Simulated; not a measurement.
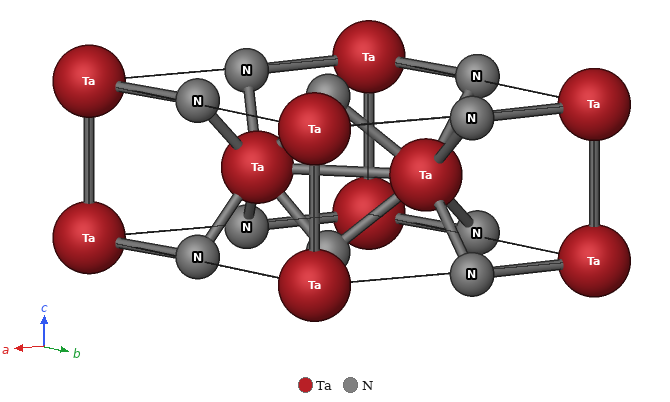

The image is a ball-and-stick drawing of a crystal, viewed from a general direction. The frame is the conventional unit cell; atoms at its boundary are shown with their periodic copies.

- Chemical formula TaN.
- It belongs to space group P-6 (No. 174) and has a primitive hexagonal lattice.
- It has 6 atoms to the cell (3 Ta, 3 N).
- The coordination, counted out to bonding distance, is Ta 5 to 11 (mean 9.0) and N 5. Some metal-metal contacts may not be counted.

It derives from a structure as deposited in the Crystallography Open Database. The cell was then strained or its atoms displaced on purpose. A calculation with the program used it as input.

At this level of theory the cell isn't at rest (stretched, at -7 GPa and force components up to 7.2 eV/Å), so its distances can differ from those at equilibrium, the more so the softer the solid.

Run time: the PBEsol single point behind this (6 atoms in its input) took 20 s on one thread (processor not recorded). The program was a development build.
